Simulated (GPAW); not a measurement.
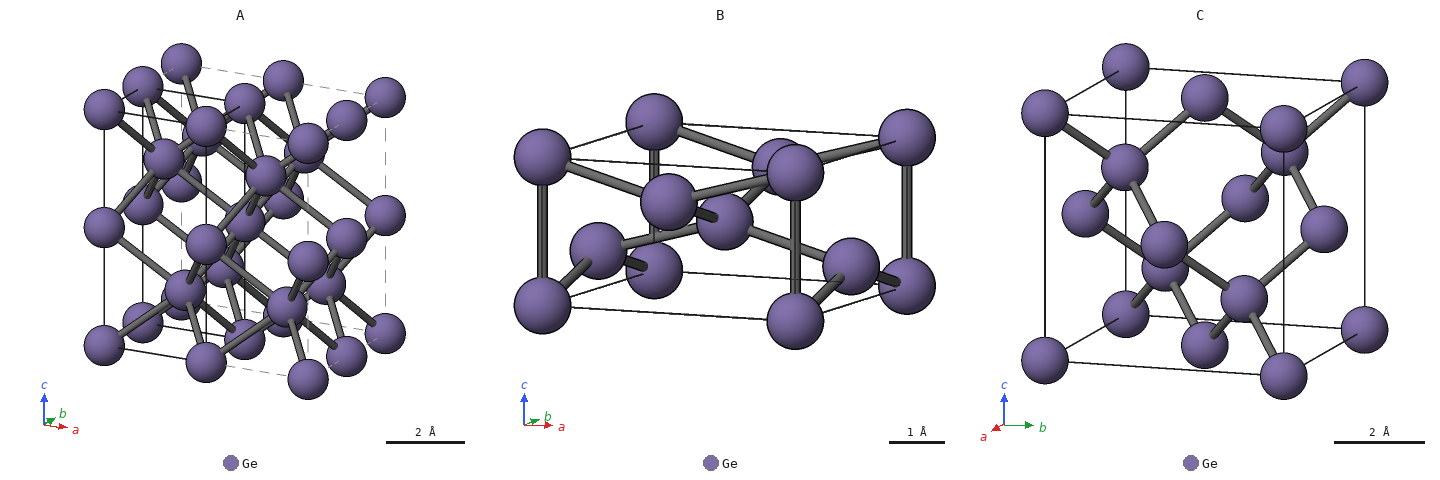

Three structures of Ge, each relaxed (cell and atoms) at zero pressure; conventional cells in solid outline, small ones repeated, each panel with its own scale. Alike in all runs: GPAW 26.7.0; functional PBEsol; dispersion D3(BJ); potentials PAW data sets generated in the run's folder for this functional; cutoff 600 eV; occupations fermi-dirac, width 0.05 eV; no spin polarisation; no spin-orbit coupling.

### Name the structure in each panel.

A: 4 atoms a cell on a primitive hexagonal lattice, P6₃/mmc; B: β-tin type, I4₁/amd; C: diamond, Fd-3m.

### Which of these is lowest in energy, and how far above it do the others lie?

C, then B (+81 meV/atom) and A (+110 meV/atom), static energies at zero smearing.

### Could pressure favour another of these structures?

B is denser (17.7 against 22.3 Å³/atom), so pressure favours it. Setting PΔV equal to ΔE at fixed volumes gives a first estimate of 2.8 GPa for the crossing; compression of both forms, other phases and heat would move it.

### Collect the results in a table.

| panel | space group | E − E(lowest) (meV/atom) | volume (Å³/atom) | gap (eV) |
| --- | --- | --- | --- | --- |
| C | Fd-3m | 0 | 22.3 | 0.17 |
| B | I4₁/amd | 81 | 17.7 | metal |
| A | P6₃/mmc | 110 | 18.8 | metal |

The starts are database entries or structure types tried for this composition, and the most stable form need not be among them. Gaps are the least found among the computed k-points; where the band edges lie elsewhere, the true gap is smaller, at times by an eV.

Caveat: semilocal functionals underestimate gaps, so a compound with a small gap can come out metallic; the grids may change between steps; gaps of a few tenths of an eV or less are fragile: at this level of theory the bands may already be inverted off the mesh, while measured gaps, where the compound is known, are often wider than semilocal functionals give.

Time and hardware: 3 timed runs behind this (PBEsol+D3(BJ) cell relaxation; inputs of 2 to 4 atoms) needed 29 s to 9.3 min of wall time each, on one thread of Arm Neoverse V1 or Arm Neoverse V2. The hosts were shared with other jobs.
